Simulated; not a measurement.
# Energy of TiSi along a shift of atoms along one path

System: TiSi (8 atoms in the cell).
Method: DFT PBEsol, scalar-relativistic, plane waves, PAW, no spin polarisation.

The 5 runs differ only in the geometry, by a shift of atoms along one path in a fixed cell. The shift s is measured from run 3: Ti3 moves along the Cartesian direction (0.00, 1.00, 0.00), and Ti1, Ti2 and Ti4 with it in fixed proportion. The structure derives from an entry of the Crystallography Open Database.

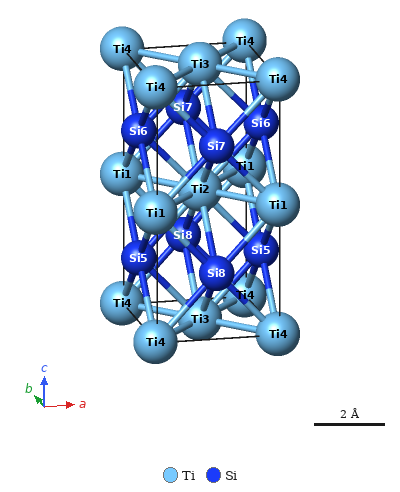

Figure 1. The structure of run 3 (ball-and-stick view of the cell of the calculation, set on other vectors, seen slightly off an axis; atoms are numbered from 1 in the order of the input). An atom can appear more than once, as a periodic image.

**Input of run 3**
```yaml
crystal:
  lattice:
    - [3.600791691, 0.0, 0.0]
    - [0.0, 7.5785650265, 0.0]
    - [0.0, 0.0, 4.1428981957]
  atoms:
    - { symbol: Ti, position: [0.0, 0.496041467, 0.05075] }
    - { symbol: Ti, position: [0.5, 0.496041467, 0.55075] }
    - { symbol: Ti, position: [0.5, 0.003958533, 0.55075] }
    - { symbol: Ti, position: [0.0, 0.003958533, 0.05075] }
    - { symbol: Si, position: [0.0, 0.75, 0.55075] }
    - { symbol: Si, position: [0.0, 0.25, 0.55075] }
    - { symbol: Si, position: [0.5, 0.25, 0.05075] }
    - { symbol: Si, position: [0.5, 0.75, 0.05075] }
basis:
  ecutwfc: 420
kpoints:
  mp_grid: { grid: [12, 6, 10] }
hamiltonian:
  xc: pbesol
scf:
  occupations: { method: gaussian, width: 0.15 }
output:
  forces: true
  stress: true
  eigenvalues: true
```

Command:
```bash
dft run input.yaml --threads 2 --pin off --max-ram 5120MiB --backend cpu --events-out ev --progress --plain --runs-dir out
```

Lattice vectors (Å) and fractional positions of run 3:
```
   3.600792    0.000000    0.000000
   0.000000    7.578565    0.000000
   0.000000    0.000000    4.142898
Ti  0.000000  0.496041  0.050750
Ti  0.500000  0.496041  0.550750
Ti  0.500000  0.003959  0.550750
Ti  0.000000  0.003959  0.050750
Si  0.000000  0.750000  0.550750
Si  0.000000  0.250000  0.550750
Si  0.500000  0.250000  0.050750
Si  0.500000  0.750000  0.050750
```

Run 2 differs from it as follows:
```diff
-    - { symbol: Ti, position: [0.0, 0.496041467, 0.05075] }
-    - { symbol: Ti, position: [0.5, 0.496041467, 0.55075] }
-    - { symbol: Ti, position: [0.5, 0.003958533, 0.55075] }
-    - { symbol: Ti, position: [0.0, 0.003958533, 0.05075] }
+    - { symbol: Ti, position: [0.0, 0.4980207335, 0.05075] }
+    - { symbol: Ti, position: [0.5, 0.4980207335, 0.55075] }
+    - { symbol: Ti, position: [0.5, 0.0019792665, 0.55075] }
+    - { symbol: Ti, position: [0.0, 0.0019792665, 0.05075] }
```

**Results, with one run withheld**

| run | shift s of Ti3 (Å) | free energy per atom, from the lowest run given (meV) | pressure (GPa) | force along the path (eV/Å) |
| --- | --- | --- | --- | --- |
| 1 | −0.1500 | 30.37 | 1.22 | 4.364 |
| 2 | −0.0150 | ? | ? | ? |
| 3 | 0.0000 | 0.00 | 0.13 | −1.091 |
| 4 | 0.0150 | 2.55 | 0.22 | −1.624 |
| 5 | 0.0600 | 16.15 | 0.71 | −3.226 |

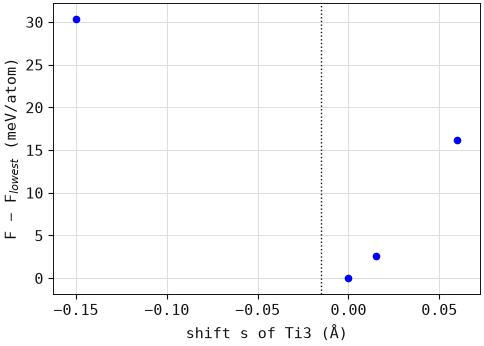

Figure 2. Free energy per atom of the runs given; the dotted line marks run 2.

What should run 2 give?

A quadratic polynomial in the coordinate, fitted to the 4 runs given, misses them by at most 0.02 meV per atom. With x = s + 0.0188, it reads F = −1.7182 + 49.92 x + 2244.6 x² (meV per atom). At run 2 it gives −1.50 meV per atom, and the run itself gives −1.54. The slope of the fit gives a force −dF/ds of −0.536 eV/Å along the path (summed over the atoms that move), and the printed forces give −0.549 eV/Å. The fit has its minimum at s = −0.0299 Å.

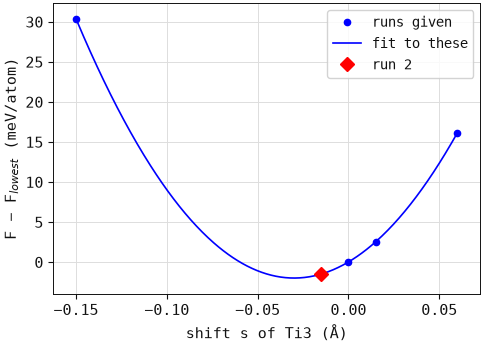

Figure 3. The fit and the withheld run.

**Output, shortened to warnings, some set-up lines, iterations and results (run 2)**
```
Basis set: ecut = 420 eV, 2177 PW (Γ), exchange–correlation on 50×108×60 points (8 copies of the dense FFT grid, shifted against one another)
Symmetry: 16 space group operations
k-points: 168 of 720
Initial density: superposition of atomic densities (neutral atoms: chi_scale 0, normalization atom), corrected by the library's trained network
[...]
SCF iter   1: F=—  HF=-12386.567662 eV  |F-HF|=—  |Δ(HF+E_count)|=         —  Δρ=6.44e-3  dr2=3.12e-2  ethr=1.77e-3  ⟨swp⟩=5.8  Hψ=27460  notcnv=0
SCF iter   2: F=—  HF=-12386.558529 eV  |F-HF|=—  |Δ(HF+E_count)|=   9.13e-3  Δρ=2.78e-3  dr2=6.09e-3  ethr=4.88e-5  ⟨swp⟩=2.9  Hψ=13658  notcnv=0  defer=83
SCF iter   3: F=—  HF=-12386.557008 eV  |F-HF|=—  |Δ(HF+E_count)|=   1.52e-3  Δρ=8.30e-4  dr2=7.93e-4  ethr=9.52e-6  ⟨swp⟩=2.9  Hψ=11511  notcnv=0  defer=83
SCF iter   4: F=—  HF=-12386.556814 eV  |F-HF|=—  |Δ(HF+E_count)|=   1.94e-4  Δρ=7.34e-5  dr2=5.74e-6  ethr=1.24e-6  ⟨swp⟩=2.0  Hψ=8701  notcnv=0  defer=83
SCF iter   5: F=—  HF=-12386.556836 eV  |F-HF|=—  |Δ(HF+E_count)|=   2.20e-5  Δρ=1.72e-5  dr2=2.16e-7  ethr=8.98e-9  ⟨swp⟩=2.0  Hψ=9226  notcnv=0  defer=83
SCF iter   6: F=-12386.556836 eV  HF=-12386.556836 eV  |F-HF|=3.78e-9  |Δ(HF+E_count)|=   2.81e-8  Δρ=2.76e-6  dr2=9.28e-9  ethr=1.56e-10  ⟨swp⟩=8.3  Hψ=24717  notcnv=0
SCF 1 converged in 6 iterations: F = -12386.556836 eV  dr2 = 9.28e-9
SCF converged after 6 iterations
Free energy (F): -12386.556836 eV
Harris-Foulkes:  -12386.556836 eV  (|F-HF|=3.78e-9)
Internal energy: -12386.508892 eV  (E = F + TS)
E sigma→0 (E₀):  -12386.532864 eV
Entropy (-TS):   -0.047943 eV (-5.993 meV/atom)
Fermi energy:    13.833719 eV
--- Per-component energies (eV) ---
  E_band       = -479.979273
  E_kinetic    = 1272.758840
  E_local      = -3775.401249  (includes V_loc(G=0)·N_el)
  E_nonlocal   = 141.298613
  E_hartree    = 1632.590449
  E_xc         = -616.590141
  E_vxc        = -688.014208  (∫ρ·V_xc dr)
  E_paw        = -6087.958227  (= ΣΔE_a)
  E_vpaw       = -695.804808  (= ΣTr[D̂ρ^β])
  E_aug_tail   = 0.000519  (compensation charges beyond the density's cutoff)
  E_ewald      = -4953.891475
  E_core_change = 0.683780  (= ΣΔE_core)
  E_smearing   = -0.047943  (= −TS)
  E_closure    = 0.000000  (closes the sum)
  Σ components = -12386.556836   (vs F -12386.556836, Δ=0.00e0)
--- Forces (eV/Å), atoms counted from 1 ---
  atom   1  Ti    -0.00000000     0.13728781    -0.00000000
  atom   2  Ti     0.00000000     0.13728781    -0.00000000
  atom   3  Ti     0.00000000    -0.13728781    -0.00000000
  atom   4  Ti     0.00000000    -0.13728781    -0.00000000
  atom   5  Si     0.00000000    -0.00000000    -0.00000000
  atom   6  Si     0.00000000     0.00000000    -0.00000000
  atom   7  Si     0.00000000     0.00000000    -0.00000000
  atom   8  Si     0.00000000    -0.00000000    -0.00000000
  max |Σ_I F_I| component: 5.55e-17 eV/Å
--- Stress (GPa, compression-positive) ---
        0.046470       0.000000       0.000000
        0.000000       0.028053       0.000000
        0.000000       0.000000       0.147056
  P = ⅓ Tr σ = 0.0739 GPa (0.739 kbar)
```

Cost: 5 timed runs behind this (PBEsol single point; inputs of 8 atoms) needed 17 to 23 s of wall time each (median 18 s), on 2 threads of Arm Neoverse V2. The hosts were shared with other jobs. The program was a development build.
